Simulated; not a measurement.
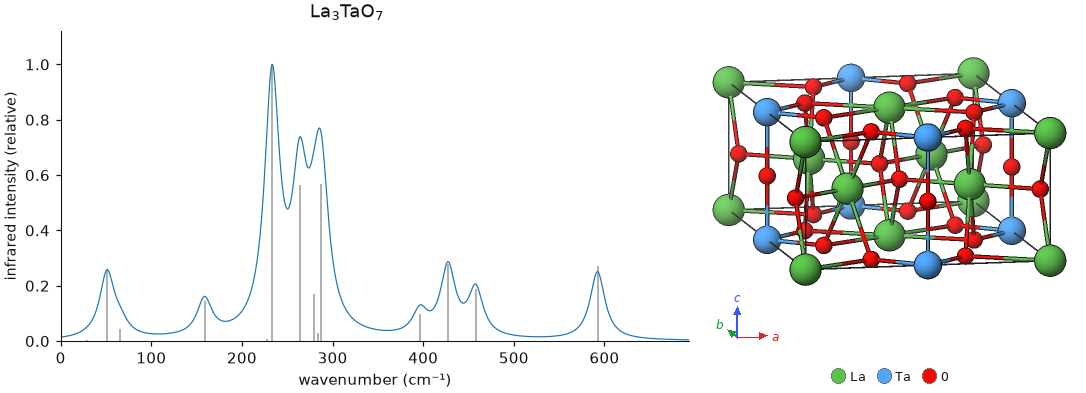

Calculation: perturbation theory at the zone centre of a relaxed insulator, optical modes (intensities summed over a level), dielectric tensors and Born charges, a negative frequency is imaginary, spin-unpolarised plane waves. Level: PBEsol.

```tsv
setting	value
periodic directions	3
potentials	PAW
wave cutoff	420 eV
k mesh	4×4×6
```

Starting cell:
```xyz
11
Lattice="3.8079 -5.5141 0.0000 3.8079 5.5141 0.0000 0.0000 0.0000 3.9402" Properties=species:S:1:pos:R:3 pbc="T T T"
La    0.0000    0.0000    0.0000
La    1.9040   -2.7571    1.9701
La    1.9040    2.7571    1.9701
Ta    3.8079    0.0000    0.0000
O     3.8079    0.0000    1.9701
O     2.3400   -1.3632    0.0000
O     5.2758   -1.3632    0.0000
O     5.2758    1.3632    0.0000
O     2.3400    1.3632    0.0000
O     3.8079    4.0841    1.9701
O     3.8079   -4.0841    1.9701
```

**Figure.** Infrared spectrum of the zone-centre phonons for La₃TaO₇, space group Cmmm (No. 65). Lines are broadened by Lorentzians of 20 cm⁻¹ full width; the spectrum is scaled to its strongest line. These are zero-field (TO) frequencies; inactive modes don't show. Modes with imaginary frequency are left out of the spectrum. The conventional cell is drawn beside the plot.

One mode is imaginary, the softest at 76.2i cm⁻¹, so the structure is dynamically unstable. The strongest infrared line is at 233.3 cm⁻¹, followed by 287.4 (57 % of it), 263.8 (56 % of it) and 427.3 (28 % of it).

Limits of the calculation: empty bands loosely converged; reference bands not vouched for.

Cost: the PBEsol phonon run behind this took 72 s on one NVIDIA H100 GPU, with 2 threads of AMD EPYC 7R13 (Zen 3). The host was shared, and the program was a development build.
